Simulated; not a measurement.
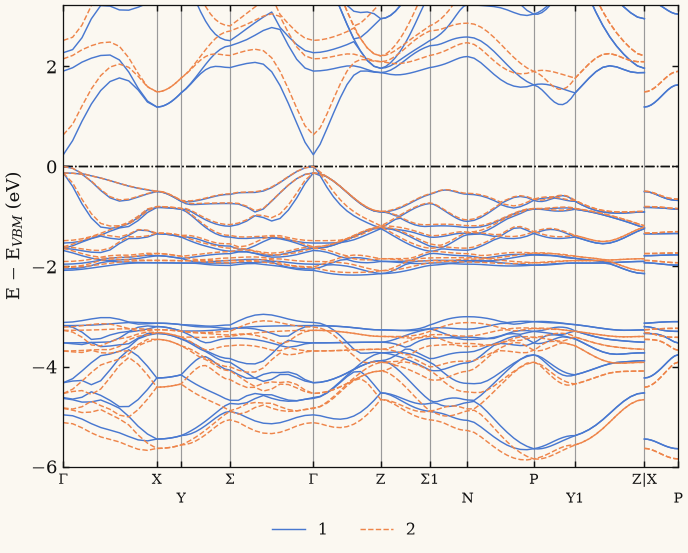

Band structures of chalcopyrite-type GaCuSe2, space group I-42d, 8 atoms in the primitive cell (a = 5.619 Å, c = 11.026 Å (tetragonal axes)), by two methods on the same cell. Each is counted from its own valence-band top.

**Which curve is which? The methods: r2SCAN, PBE.**

1 is PBE; 2 is r2SCAN. PBE gives a gap of 0.23 eV along the path and r2SCAN gives a gap of 0.63 eV along the path.

Settings. PBE: built-in PAW, no spin polarisation, no spin-orbit coupling, 7×7×7 k mesh, 420 eV cutoff, Fermi-Dirac smearing of 0.05 eV. r2SCAN: built-in PAW, no spin polarisation, no spin-orbit coupling, 7×7×7 k mesh, 500 eV cutoff, Fermi-Dirac smearing of 0.05 eV.

In reduced coordinates of the cell that was run, X is (0, 0, 0.5), Y is (−0.13, 0.13, 0.5), Σ is (−0.315, 0.315, 0.315), Z is (0.5, 0.5, −0.5), Σ1 is (0.315, 0.685, −0.315), N is (0, 0.5, 0), P is (0.25, 0.25, 0.25) and Y1 is (0.5, 0.5, −0.13). Spin-orbit coupling is left out, which matters for Se. LDA, GGA and most meta-GGA functionals understate gaps. r2SCAN: the PAW data sets were made with another functional.

Wall-clock times with 8 atoms in the input: PBE band structure, 55 s on 4 threads of Arm Neoverse V1; r2SCAN band structure, 69 s on 4 threads of Intel Xeon Platinum 8259CL (Skylake/Cascade Lake). The times give a sense of scale, and aren't a controlled comparison. The hosts were shared with other jobs. The program was a development build.
